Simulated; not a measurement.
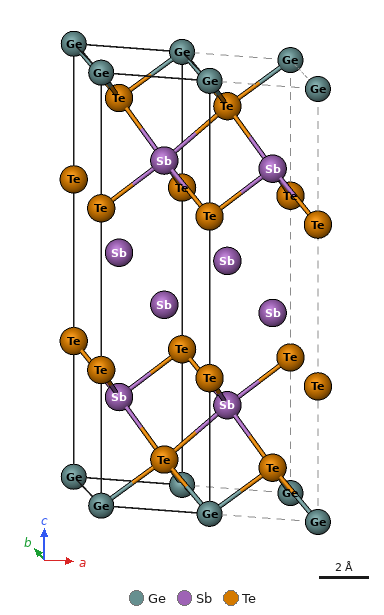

The crystal in a ball-and-stick representation, seen slightly off an axis. One conventional unit cell is drawn solid; the view covers 2×1×1 cells.

GeSb$_{4}$Te$_{4}$, space group P-3m1 (No. 164), a = 4.61 Å, b = 4.61 Å, c = 18.37 Å, α = 90.00°, β = 90.00°, γ = 120.00°.

Theory: DFT PBEsol, scalar-relativistic, plane waves, PAW. Numerical settings: a 420 eV plane-wave basis, a 12×12×4 k-point grid, Gaussian smearing of 0.15 eV, no spin polarisation.

How large a gap does the method give, if there is one?

Answer. A semiconductor at this level, with a gap of 0.13 eV on the k-mesh (the true edges may lie between mesh points, so the gap can be somewhat smaller).

What pressure does the calculation give for this cell?

Answer. The computed pressure is -7.8 GPa (stretched: it would shrink).

The structure was taken from a structure listed in the Materials Project. The cell was then strained or its atoms displaced on purpose. A calculation with the program used it as input.

At this level of theory the run's own cell isn't at rest (stretched, at -8 GPa and force components up to 1.0 eV/Å), so its distances can differ from those at equilibrium, the more so the softer the solid.

Timing: the PBEsol single point behind this (9 atoms in its input) took 64 s (wall time) on 2 threads of Arm Neoverse V1, with a peak memory of 1.5 GiB. Launch command: `dft run input.yaml --threads 2 --pin off --max-ram 5120MiB --backend cpu --events-out ev --progress --plain --runs-dir out`. The host was shared with other jobs. The program was a development build.
